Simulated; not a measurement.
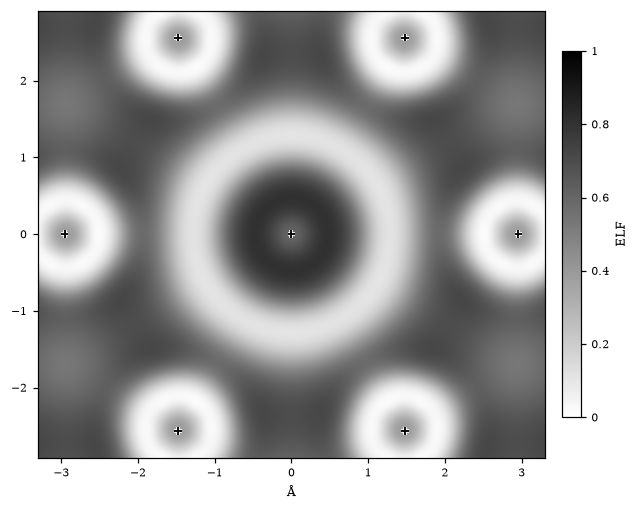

The ELF on a plane through atoms (crosses mark nuclei in the plane).

These are results of an electronic-structure code, Kohn-Sham DFT of a periodic cell, PBEsol, built-in PAW, not measurements.

Candidates:
A. Si$_{2}$W, a = 3.21 Å, b = 3.21 Å, c = 7.83 Å, α = 90.00°, β = 90.00°, γ = 90.00°. Space group I4/mmm.
B. AlFe, a = 2.91 Å, b = 2.91 Å, c = 2.91 Å, α = 90.00°, β = 90.00°, γ = 90.00°. Space group Pm-3m; computed pressure about −11 GPa in this cell; spin-polarised.
C. YbAl$_{3}$, a = 4.18 Å, b = 4.18 Å, c = 4.18 Å, α = 90.00°, β = 90.00°, γ = 90.00°. Space group Pm-3m; a cell that goes back to a database of computed crystals (as listed there, or changed since), not necessarily the ambient phase; no Hubbard U on the f states and no spin–orbit coupling; the program warned that a starting moment wasn't kept; spin-polarised, but the moments vanished.

> Which candidate gave the map?

Candidate C: YbAl$_{3}$ on the (111) plane of the conventional cell, which holds Yb and Al. Yb–Al (2.96 Å): the ELF peaks at about 0.60 in the valence shell of Al, 1.0 Å from its nucleus, and drops to about 0.10 between the two atoms: no shared electron pair shows on this line.

Wall times: PBEsol single point (2 atoms), 0.72 s on 2 threads of AMD EPYC 9R45 (Zen 5); PBEsol band structure (3 atoms), 3.4 s on 2 threads of Intel Xeon Platinum 8488C (Sapphire Rapids); PBEsol cell relaxation (4 atoms), 4.2 s on 2 threads of AMD EPYC 9R45 (Zen 5). This isn't a like-for-like benchmark. The hosts were shared, so the times are rough. The program was a development build.
